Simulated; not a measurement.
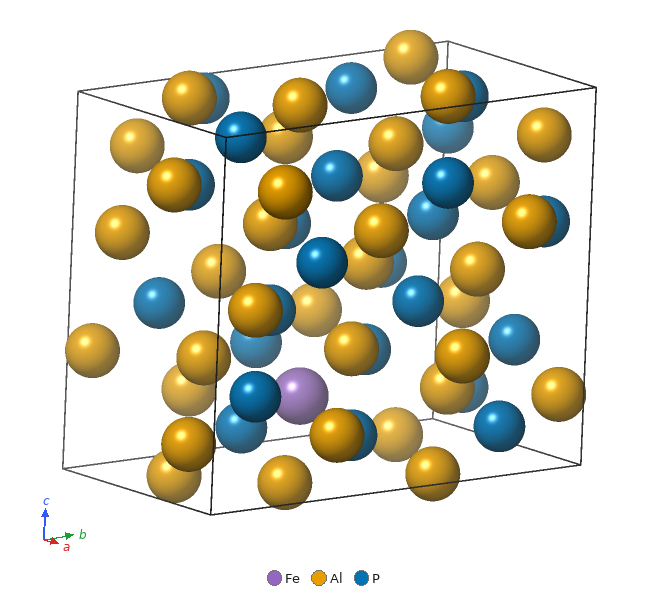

The figure gives a spheres-only picture of the atoms, viewed slightly off an axis. The lines enclose the simulation cell; boundary atoms appear with their images.

The solid is Al$_{23}$FeP$_{24}$. It is rhombohedral (trigonal R), space group R3 (No. 146). One cell contains 23 Al, 1 Fe, 24 P, 48 atoms in all. Fe is coordinated by four P in a tetrahedral arrangement. Al is linked to four P in a tetrahedral arrangement.

The starting point was a structure listed in the Materials Project, repeated into a supercell with a point defect put in. The atoms were relaxed in a fixed cell with the program, DFT PBE, scalar-relativistic, plane waves, PAW.

Run time: a run of the PBE relaxation behind this (48 atoms in its input) took 2.9 min (wall time) on 4 threads of Arm Neoverse N1, with a peak memory of 3 GiB. The host was shared, so the time is rough. The program was a development build.
